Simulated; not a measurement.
System: PbSe.

Input

```
crystal:
  lattice:
    - [12.2988173383, 0.0, 0.0]
    - [0.0, 4.3321113901, 0.0]
    - [0.0, 0.0, 4.3331880565]
  atoms:
    - { symbol: Pb, position: [0.8750081447, 0.75, 0.750359661] }
    - { symbol: Pb, position: [0.3750081447, 0.75, 0.749640339] }
    - { symbol: Pb, position: [0.1249918553, 0.25, 0.249640339] }
    - { symbol: Pb, position: [0.6249918553, 0.25, 0.250359661] }
    - { symbol: Se, position: [0.6250492794, 0.75, 0.7501593421] }
    - { symbol: Se, position: [0.1250492794, 0.75, 0.7498406579] }
    - { symbol: Se, position: [0.3749507206, 0.25, 0.2498406579] }
    - { symbol: Se, position: [0.8749507206, 0.25, 0.2501593421] }
basis:
  ecutwfc: 420
kpoints:
  mp_grid: { grid: [4, 8, 8] }
hamiltonian:
  xc: pbe
  dispersion: d3bj
scf:
  occupations: { method: gaussian, width: 0.02 }
output:
  forces: true
  stress: true
  eigenvalues: true
  write_density: true
  write_potential: true
  elf: true
  volumetric_format: npy
relax:
  adjacent_minimum: "off"
  f_tol: 0.02
  max_steps: 70
  cell: { stress_tol: 0.1 }
```

Launched as:

```sh
dft run input.yaml --threads 2 --pin off --max-ram 5120MiB --backend cpu --events-out ev --progress --plain --runs-dir out
```

The fields are those of the relaxed geometry.

Space group Fm-3m; a cell that goes back to a database of computed crystals (as listed there, or changed since), not necessarily the ambient phase.

The calculation used an electronic-structure code, DFT PBE+D3(BJ), scalar-relativistic, plane waves, PAW.

> What can the converged valence pseudo-density and electron localisation function tell about the bonding?

Pb–Se (3.07 Å): ρ is about 0.21 e/Å³ halfway; the ELF is about 0.30 at the midpoint.

> Does the calculation give a band gap?

It is gapped, with a Kohn–Sham gap of 0.31 eV on the k-point mesh, an upper bound to the gap of this method.

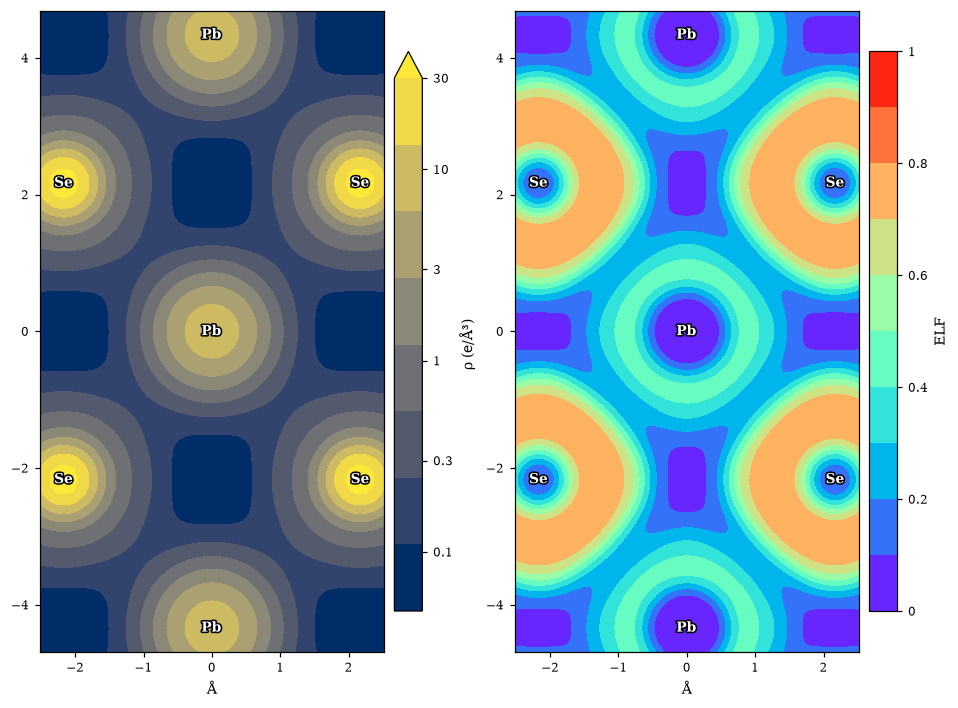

Computed valence pseudo-density and electron localisation function on the (100) plane of the calculation cell, in this order. 

Cost: the PBE+D3(BJ) cell relaxation behind this (8 atoms in its input) took 2.9 min on 2 threads of Arm Neoverse V1, with a peak memory of 1.1 GiB. The host was shared with other jobs. The program was a development build.
